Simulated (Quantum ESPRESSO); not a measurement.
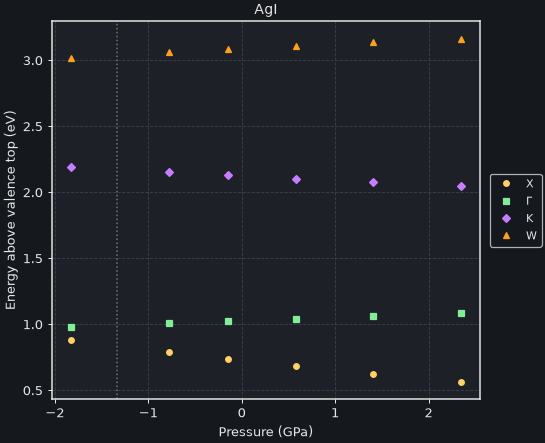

Lowest conduction level at each named k point, counted from the valence-band top at L. One run is left out (dotted line).

System: rocksalt AgI, space group Fm-3m, 2 atoms in the primitive cell. The cell is scaled uniformly. Level of theory: PBE, SSSP 1.3 efficiency PBE, no spin polarisation, no spin-orbit coupling, 8×8×8 k mesh, 816 eV cutoff, Fermi-Dirac smearing of 0.05 eV; code Quantum ESPRESSO 7.5.

| pressure | X (eV) | Γ (eV) | K (eV) | W (eV) | volume (Å³/atom) |
| --- | --- | --- | --- | --- | --- |
| −1.8 GPa | 0.88 | 0.98 | 2.20 | 3.01 | 31.11 |
| −0.8 GPa | 0.79 | 1.01 | 2.15 | 3.06 | 29.93 |
| −0.1 GPa | 0.74 | 1.02 | 2.13 | 3.08 | 29.35 |
| 0.6 GPa | 0.68 | 1.04 | 2.10 | 3.11 | 28.76 |
| 1.4 GPa | 0.62 | 1.06 | 2.08 | 3.14 | 28.17 |
| 2.3 GPa | 0.56 | 1.08 | 2.05 | 3.16 | 27.59 |

Q: What does the missing run, at −1.3 GPa, give?

A: Fits through the other points give 0.83 eV at X, 0.99 eV at Γ, 2.17 eV at K and 3.04 eV at W (straight lines). The run itself gives 0.84, 0.99, 2.18 and 3.04 eV, within 0.01 eV of the estimates.

Spin-orbit coupling is left out, which matters for I. LDA, GGA and most meta-GGA functionals understate gaps. The usual form of AgI is wurtzite or zincblende.

Cost: 7 timed runs behind this (PBE single point; inputs of 2 atoms) took 22 to 38 s of wall time each (median 33 s), on one thread of Intel Xeon Platinum 8488C (Sapphire Rapids). The hosts were shared, so the times are rough.
